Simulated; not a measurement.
## Two runs on MnO

System: MnO (Fm-3m, 6 atoms in the cell).
Method of the first run: DFT, PBE, PAW, plane waves, scalar-relativistic.

The structure derives from an entry of the Crystallography Open Database. Text and figures count atoms from 1; the logs count them from 0 in places.

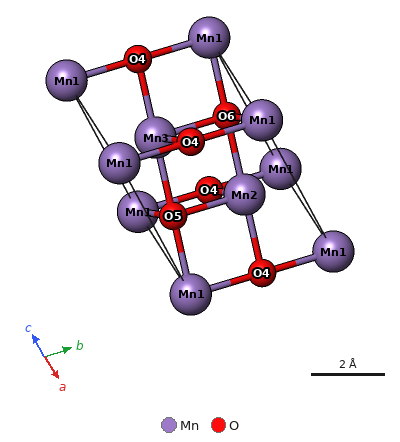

The input geometry (ball-and-stick view of the reduced cell, seen at an oblique angle; atoms are numbered from 1 in the order of the input). Near neighbours in the crystal (not all of them lie inside the picture): Mn has 6 O at 2.24 Å; O has 6 Mn at 2.24 Å.

Input, the first run:
```yaml
crystal:
  lattice:
    - [2.24, 2.24, 4.48]
    - [4.48, 2.24, 2.24]
    - [4.48, 6.72, 2.24]
  atoms:
    - { symbol: Mn, position: [0.0, 0.0, 0.0], spin: 4.5, spin_axis: [0.0, 0.0, 4.5] }
    - { symbol: Mn, position: [0.3333333, 0.6666667, 0.6666667], spin: 4.5, spin_axis: [0.0, 0.0, -4.5] }
    - { symbol: Mn, position: [0.6666667, 0.3333333, 0.3333333], spin: 4.5, spin_axis: [0.0, 0.0, -4.5] }
    - { symbol: O, position: [0.0, 0.5, 0.5] }
    - { symbol: O, position: [0.3333333, 0.1666667, 0.1666667] }
    - { symbol: O, position: [0.6666667, 0.8333333, 0.8333333] }
hamiltonian:
  xc: pbe
  pseudopotentials: { kind: paw }
  noncollinear_xc: multicollinear
basis:
  ecutwfc: 420
kpoints:
  mp_grid: { grid: [4, 5, 3] }
scf:
  occupations: { method: gaussian, width: 0.1 }
  lower_state_search: "off"
  max_iter: 150
output:
  forces: true
  stress: true
magnetization:
  noncollinear: true
```

Launched with:
```bash
dft run input.yaml --threads 4 --pin off --max-ram 9216MiB --backend cpu --events-out ev --progress --plain --runs-dir out
```

Hardware: 4 threads of Intel Xeon @ 2.70GHz, 189 GiB of memory available, shared host.

Output, shortened to warnings, some set-up lines, iterations and results (the first run):
```
Warning: crystal.symmetry: narrowed to the stabiliser of the k-point mesh — unitary ops 8 → 2, anti-unitary 8 → 2; excluded 12 operations that carry a point of the 4×5×3 mesh (shift [0, 0, 0]) off the mesh (the run samples exactly the mesh kpoints.mp_grid names, as under crystal.symmetry.detect: false, and its converged state has the mesh's symmetry, not the crystal's; ε∞, the Born charges and …
Basis set: ecut = 420 eV, 1345 PW (Γ), exchange–correlation on 80×80×120 points (8 copies of the dense FFT grid, shifted against one another)
Symmetry: 2 space group operations + 2 with time reversal
k-points: 31 of 60
Initial density: superposition of atomic densities (chi_scale 0.1, normalization cell, long waves kept (reshape's long-wave potential 0.00 eV rms))
[...]
SCF iter   1: F=—  HF=-13404.849681 eV  |F-HF|=—  |Δ(HF+E_count)|=         —  Δρ=3.08e-1  dr2=6.07e1  dr2_m=1.29e0  ethr=3.10e-3  |M|=3.70e0 ∫|m|=1.09e1 μB  |m|>n=0.0e0 …
SCF iter   2: F=—  HF=-13398.199092 eV  |F-HF|=—  |Δ(HF+E_count)|=    6.65e0  Δρ=6.83e-2  dr2=1.54e0  dr2_m=7.21e-1  ethr=3.10e-3  |M|=5.00e0 ∫|m|=1.38e1 μB  |m|>n=0.0e0 …
SCF iter   3: F=—  HF=-13398.310194 eV  |F-HF|=—  |Δ(HF+E_count)|=   1.11e-1  Δρ=3.38e-2  dr2=6.82e-1  dr2_m=1.44e-2  ethr=2.45e-3  |M|=5.00e0 ∫|m|=1.39e1 μB  |m|>n=0.0e0 …
SCF iter   4: F=—  HF=-13398.537956 eV  |F-HF|=—  |Δ(HF+E_count)|=   2.28e-1  Δρ=1.66e-2  dr2=1.12e-1  dr2_m=2.48e-3  ethr=1.08e-3  |M|=5.00e0 ∫|m|=1.39e1 μB  |m|>n=0.0e0 …
SCF iter   5: F=—  HF=-13398.676086 eV  |F-HF|=—  |Δ(HF+E_count)|=   1.38e-1  Δρ=1.00e-2  dr2=3.64e-2  dr2_m=1.41e-3  ethr=1.78e-4  |M|=5.00e0 ∫|m|=1.39e1 μB  |m|>n=0.0e0 …
SCF iter   6: F=—  HF=-13398.834684 eV  |F-HF|=—  |Δ(HF+E_count)|=   1.59e-1  Δρ=5.30e-3  dr2=1.26e-2  dr2_m=1.11e-4  ethr=5.78e-5  |M|=5.00e0 ∫|m|=1.40e1 μB  |m|>n=0.0e0 …
SCF iter   7: F=—  HF=-13398.837029 eV  |F-HF|=—  |Δ(HF+E_count)|=   2.35e-3  Δρ=1.83e-3  dr2=1.72e-3  dr2_m=1.32e-5  ethr=1.99e-5  |M|=5.00e0 ∫|m|=1.40e1 μB  |m|>n=0.0e0 …
SCF iter   8: F=—  HF=-13398.837891 eV  |F-HF|=—  |Δ(HF+E_count)|=   8.62e-4  Δρ=6.95e-4  dr2=3.16e-4  dr2_m=1.15e-5  ethr=2.74e-6  |M|=5.00e0 ∫|m|=1.40e1 μB  |m|>n=0.0e0 …
SCF iter   9: F=—  HF=-13398.838014 eV  |F-HF|=—  |Δ(HF+E_count)|=   1.23e-4  Δρ=2.74e-4  dr2=3.89e-5  dr2_m=7.14e-7  ethr=5.01e-7  |M|=5.00e0 ∫|m|=1.40e1 μB  |m|>n=0.0e0 …
SCF iter  10: F=—  HF=-13398.838083 eV  |F-HF|=—  |Δ(HF+E_count)|=   6.93e-5  Δρ=1.36e-4  dr2=1.01e-5  dr2_m=6.09e-7  ethr=6.17e-8  |M|=5.00e0 ∫|m|=1.40e1 μB  |m|>n=0.0e0 …
SCF iter  11: F=—  HF=-13398.838083 eV  |F-HF|=—  |Δ(HF+E_count)|=   2.55e-7  Δρ=1.77e-5  dr2=1.26e-7  dr2_m=2.87e-8  ethr=1.60e-8  |M|=5.00e0 ∫|m|=1.40e1 μB  |m|>n=0.0e0 …
SCF iter  12: F=-13398.838084 eV  HF=-13398.838084 eV  |F-HF|=2.79e-8  |Δ(HF+E_count)|=   1.81e-7  Δρ=1.25e-5  dr2=5.96e-8  dr2_m=7.14e-9  ethr=1.59e-10  |M|=5.00e0 …
SCF 1 converged in 12 iterations: F = -13398.838084 eV  dr2 = 5.96e-8
SCF converged after 12 iterations
Stability not checked: this state was not tested for a lower state beside it, because this non-collinear magnet's GGA is evaluated by the locally collinear projection, under which the energy is not smooth in the magnetisation (locally_collinear_gga; see scf.lower_state_search)
Magnetization: |M| = 5.0000 μB,  M = (+0.0000, +0.0000, -5.0000) μB
Absolute magnetization: 13.9843 μB (∫|m|, with the PAW one-centre terms)
Moment direction: held on its axis by an average over the rotations of spin about it
  site 0: m = (+0.0000, +0.0000, +4.0746) μB, |m| = 4.0746 μB  (R = 0.92 Å)
  site 1: m = (+0.0000, +0.0000, -4.1399) μB, |m| = 4.1399 μB  (R = 0.92 Å)
  site 2: m = (+0.0000, +0.0000, -4.1399) μB, |m| = 4.1399 μB  (R = 0.92 Å)
  site 3: m = (+0.0000, +0.0000, -0.0921) μB, |m| = 0.0921 μB  (R = 0.92 Å)
  site 4: m = (+0.0000, +0.0000, -0.0871) μB, |m| = 0.0871 μB  (R = 0.92 Å)
  site 5: m = (+0.0000, +0.0000, -0.0871) μB, |m| = 0.0871 μB  (R = 0.92 Å)
Free energy (F): -13398.838084 eV
Harris-Foulkes:  -13398.838084 eV  (|F-HF|=2.79e-8)
Internal energy: -13398.836386 eV  (E = F + TS)
E sigma→0 (E₀):  -13398.837235 eV
Entropy (-TS):   -0.001697 eV (-0.283 meV/atom)
Fermi energy:    12.939280 eV
--- Per-component energies (eV) ---
  E_band       = -766.220700
  E_kinetic    = 1419.433091
  E_local      = -6771.790461  (includes V_loc(G=0)·N_el)
  E_nonlocal   = 907.690543
  E_hartree    = 2711.784932
  E_xc         = -552.999722
  E_vxc        = -706.324787  (∫ρ·V_xc dr)
  E_paw        = -4397.837189  (= ΣΔE_a)
  E_vpaw       = -1038.822753  (= ΣTr[D̂ρ^β])
  E_aug_tail   = 0.007244  (compensation charges beyond the density's cutoff)
  E_ewald      = -6715.124826
  E_smearing   = -0.001697  (= −TS)
  E_closure    = -0.000000  (closes the sum)
  Σ components = -13398.838084   (vs F -13398.838084, Δ=0.00e0)
--- Forces (eV/Å), atoms counted from 1 ---
  atom   1  Mn     0.00000000     0.00000000     0.00000000
  atom   2  Mn     0.06845758     0.00076129     0.06464779
  atom   3  Mn    -0.06845758    -0.00076129    -0.06464779
  atom   4  O      0.00000000     0.00000000     0.00000000
  atom   5  O     -0.06147199     0.00041691    -0.06182741
  atom   6  O      0.06147199    -0.00041691     0.06182741
  max |Σ_I F_I| component: 0.00e0 eV/Å
--- Stress (GPa, compression-positive) ---
       -2.618340      -0.009259      -1.004366
       -0.009259      -3.298369      -0.012821
       -1.004366      -0.012821      -2.709717
  P = ⅓ Tr σ = -2.8755 GPa (-28.755 kbar)
```

For the second run the input was changed thus:
```diff
-    - { symbol: Mn, position: [0.0, 0.0, 0.0], spin: 4.5, spin_axis: [0.0, 0.0, 4.5] }
-    - { symbol: Mn, position: [0.3333333, 0.6666667, 0.6666667], spin: 4.5, spin_axis: [0.0, 0.0, -4.5] }
-    - { symbol: Mn, position: [0.6666667, 0.3333333, 0.3333333], spin: 4.5, spin_axis: [0.0, 0.0, -4.5] }
+    - { symbol: Mn, position: [0.0, 0.0, 0.0], spin: 4.5, spin_axis: [3.16, 0.989, -3.047] }
+    - { symbol: Mn, position: [0.3333333, 0.6666667, 0.6666667], spin: 4.5, spin_axis: [2.088, -1.678, 3.616] }
+    - { symbol: Mn, position: [0.6666667, 0.3333333, 0.3333333], spin: 4.5, spin_axis: [-1.784, 3.846, -1.51] }
```

Predict how the results change.

With the same functional and potentials, the second run lies 6.9 meV per atom lower. The net moment of the cell goes from 5.00 to 0.01 μB. The pressure goes from −2.88 to −3.26 GPa. The largest force goes from 0.094 to 0.000 eV/Å. The SCF takes 39 iterations against 12. The irreducible k-points go from 31 to 60. On the same kind of shared host the second run took about 6.3 times as long.

Output, shortened to warnings, some set-up lines, iterations and results (the second run):
```
Warning: crystal.symmetry: narrowed to the stabiliser of the k-point mesh — unitary ops 4 → 1; excluded 3 operations that carry a point of the 4×5×3 mesh (shift [0, 0, 0]) off the mesh (the run samples exactly the mesh kpoints.mp_grid names, as under crystal.symmetry.detect: false, and its converged state has the mesh's symmetry, not the crystal's; ε∞, the Born charges and the force constants of …
Basis set: ecut = 420 eV, 1345 PW (Γ), FFT grids on a1−a2, a2−a3, a1+a2−a3, exchange–correlation on 48×60×80 points (8 copies of the dense FFT grid, shifted against one another)
Symmetry: 1 space group operations
k-points: 60
Initial density: superposition of atomic densities (chi_scale 0.1, normalization cell, long waves kept (reshape's long-wave potential 0.00 eV rms))
[...]
SCF iter   1: F=—  HF=-13404.840789 eV  |F-HF|=—  |Δ(HF+E_count)|=         —  Δρ=3.06e-1  dr2=6.00e1  dr2_m=1.26e0  ethr=3.10e-3  |M|=4.11e0 ∫|m|=1.11e1 μB  |m|>n=0.0e0 …
SCF iter   2: F=—  HF=-13398.196176 eV  |F-HF|=—  |Δ(HF+E_count)|=    6.64e0  Δρ=5.12e-2  dr2=1.52e0  dr2_m=7.01e-1  ethr=3.10e-3  |M|=5.05e0 ∫|m|=1.38e1 μB  |m|>n=0.0e0 …
SCF iter   3: F=—  HF=-13398.413398 eV  |F-HF|=—  |Δ(HF+E_count)|=   2.17e-1  Δρ=3.37e-2  dr2=6.88e-1  dr2_m=2.37e-1  ethr=2.42e-3  |M|=5.14e0 ∫|m|=1.39e1 μB  |m|>n=0.0e0 …
SCF iter   4: F=—  HF=-13398.538404 eV  |F-HF|=—  |Δ(HF+E_count)|=   1.25e-1  Δρ=1.57e-2  dr2=9.23e-2  dr2_m=8.70e-2  ethr=1.09e-3  |M|=5.13e0 ∫|m|=1.39e1 μB  |m|>n=0.0e0 …
SCF iter   5: F=—  HF=-13398.703949 eV  |F-HF|=—  |Δ(HF+E_count)|=   1.66e-1  Δρ=1.18e-2  dr2=6.52e-2  dr2_m=5.30e-2  ethr=1.47e-4  |M|=5.11e0 ∫|m|=1.40e1 μB  |m|>n=0.0e0 …
[... 30 lines ...]
SCF iter  36: F=—  HF=-13398.879242 eV  |F-HF|=—  |Δ(HF+E_count)|=   3.38e-6  Δρ=4.49e-5  dr2=1.61e-7  dr2_m=5.46e-7  ethr=9.37e-10  |M|=3.39e-2 ∫|m|=1.38e1 μB  |m|>n=0.0e0 …
SCF iter  37: F=—  HF=-13398.879243 eV  |F-HF|=—  |Δ(HF+E_count)|=   1.21e-6  Δρ=2.81e-5  dr2=1.39e-8  dr2_m=2.64e-7  ethr=1.59e-10  |M|=2.68e-2 ∫|m|=1.38e1 μB  |m|>n=0.0e0 …
SCF iter  38: F=—  HF=-13398.879243 eV  |F-HF|=—  |Δ(HF+E_count)|=   4.95e-7  Δρ=2.69e-5  dr2=3.21e-8  dr2_m=2.51e-7  ethr=2.21e-11  |M|=1.78e-2 ∫|m|=1.38e1 μB  |m|>n=0.0e0 …
SCF iter  39: F=-13398.879244 eV  HF=-13398.879244 eV  |F-HF|=8.87e-8  |Δ(HF+E_count)|=   6.27e-7  Δρ=1.19e-5  dr2=2.38e-8  dr2_m=5.43e-8  ethr=2.21e-11  |M|=1.00e-2 …
SCF 1 converged in 39 iterations: F = -13398.879244 eV  dr2 = 2.38e-8
SCF converged after 39 iterations
Magnetization: |M| = 0.0100 μB,  M = (-0.0039, -0.0061, +0.0069) μB
Absolute magnetization: 13.7994 μB (∫|m|, with the PAW one-centre terms)
  site 0: m = (+2.8704, -0.2427, -2.9331) μB, |m| = 4.1112 μB  (R = 0.92 Å)
  site 1: m = (+0.3193, -2.3138, +3.3833) μB, |m| = 4.1112 μB  (R = 0.92 Å)
  site 2: m = (-3.1930, +2.5513, -0.4444) μB, |m| = 4.1112 μB  (R = 0.92 Å)
  site 3: m = (-0.0024, +0.0001, +0.0025) μB, |m| = 0.0034 μB  (R = 0.92 Å)
  site 4: m = (-0.0003, +0.0018, -0.0026) μB, |m| = 0.0032 μB  (R = 0.92 Å)
  site 5: m = (+0.0025, -0.0022, +0.0005) μB, |m| = 0.0034 μB  (R = 0.92 Å)
Free energy (F): -13398.879244 eV
Harris-Foulkes:  -13398.879244 eV  (|F-HF|=8.87e-8)
Internal energy: -13398.876955 eV  (E = F + TS)
E sigma→0 (E₀):  -13398.878099 eV
Entropy (-TS):   -0.002290 eV (-0.382 meV/atom)
Fermi energy:    12.951177 eV
--- Per-component energies (eV) ---
  E_band       = -766.481221
  E_kinetic    = 1419.369378
  E_local      = -6771.434308  (includes V_loc(G=0)·N_el)
  E_nonlocal   = 907.502201
  E_hartree    = 2711.527370
  E_xc         = -552.982503
  E_vxc        = -706.297178  (∫ρ·V_xc dr)
  E_paw        = -4397.741511  (= ΣΔE_a)
  E_vpaw       = -1038.691136  (= ΣTr[D̂ρ^β])
  E_aug_tail   = 0.007243  (compensation charges beyond the density's cutoff)
  E_ewald      = -6715.124826
  E_smearing   = -0.002290  (= −TS)
  E_closure    = 0.000000  (closes the sum)
  Σ components = -13398.879244   (vs F -13398.879244, Δ=0.00e0)
--- Forces (eV/Å), atoms counted from 1 ---
  atom   1  Mn     0.00005772     0.00000116     0.00005425
  atom   2  Mn     0.00004052     0.00000051     0.00003846
  atom   3  Mn    -0.00009740    -0.00000176    -0.00009206
  atom   4  O     -0.00006848     0.00000022    -0.00006935
  atom   5  O     -0.00003628     0.00000015    -0.00003705
  atom   6  O      0.00010486    -0.00000039     0.00010648
  max |Σ_I F_I| component: 9.42e-7 eV/Å
--- Stress (GPa, compression-positive) ---
       -2.985789      -0.008845      -1.099701
       -0.008845      -3.737344      -0.017211
       -1.099701      -0.017211      -3.052235
  P = ⅓ Tr σ = -3.2585 GPa (-32.585 kbar)
```

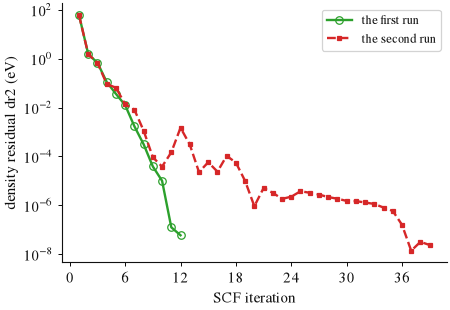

Convergence of the two runs: density residual dr2 against the SCF iteration. The first run takes 12 iterations in all, and the second run takes 39.

The two runs side by side:

| quantity | the first run | the second run |
| --- | --- | --- |
| outcome | converged | converged |
| free energy per atom (eV) | −2233.1397 | −2233.1465 |
| net moment of the cell (μB) | 5.00 | 0.01 |
| absolute moment of the cell (μB) | 13.98 | 13.80 |
| pressure (GPa) | −2.88 | −3.26 |
| largest force (eV/Å) | 0.094 | 0.000 |
| SCF iterations | 12 | 39 |
| irreducible k-points | 31 | 60 |
| plane waves at Γ | 1345 | 1345 |
| wall time (shared host) | 12 s | 78 s |

For both runs: Warnings: the k-point mesh lowers the symmetry that the run can use. The k-point mesh may be coarse for a cell of this size, so the results may not be converged.
